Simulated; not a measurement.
Consider BAs.

The calculation's input:

```
crystal:
  lattice:
    - [0.0, 2.4494938704, 2.4494938704]
    - [2.4044111611, 0.0450827093, 2.4044111611]
    - [2.4044111611, 2.4044111611, 0.0450827093]
  atoms:
    - { symbol: B, position: [0.0, 0.0, 0.0] }
    - { symbol: As, position: [0.75, 0.75, 0.75] }
basis:
  ecutwfc: 420
kpoints:
  mp_grid: { grid: [10, 10, 10] }
hamiltonian:
  xc: pbe
scf:
  occupations: { method: gaussian, width: 0.05 }
output:
  forces: true
  stress: true
  eigenvalues: true
  write_density: true
  write_potential: true
  elf: true
  volumetric_format: npy
```

Run with:

```sh
dft run input.yaml --threads 1 --pin off --max-ram 2560MiB --backend cpu --events-out ev --progress --plain --runs-dir out
```

Below, planes, directions and counts refer to the conventional cell (a = 3.34 Å, b = 3.46 Å, c = 4.81 Å, α = 90.00°, β = 90.00°, γ = 90.00°).

Space group Imm2; changed on purpose from its base cell (strain +0.0375 x Voigt [0, 0, 0, 1, 0, 0], atoms carried along).

Method: DFT PBE, scalar-relativistic, plane waves, PAW.

> What will maps of the valence pseudo-density and electron localisation function show?

B–As (2.06 Å): ρ is about 0.8 e/Å³ halfway; the ELF peaks at about 0.90 between the atoms (a shared electron pair).

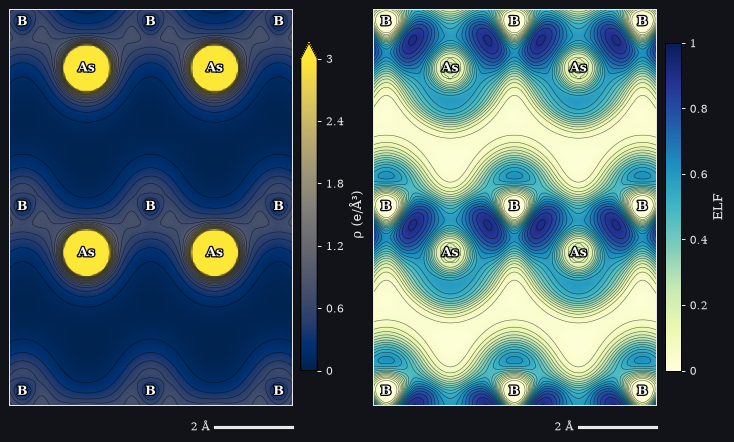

Computed valence pseudo-density and electron localisation function on the (010) plane of the conventional cell, in this order. 

The density is the valence pseudo-density of a PAW calculation; it isn't the true density close to the nuclei.

The PBE single point behind this (2 atoms in its input) needed 4.3 s (wall time) on one thread of Intel Xeon 6975P-C (Granite Rapids), with a peak memory of 0.42 GiB. The host was shared, so the time is rough. The program was a development build.
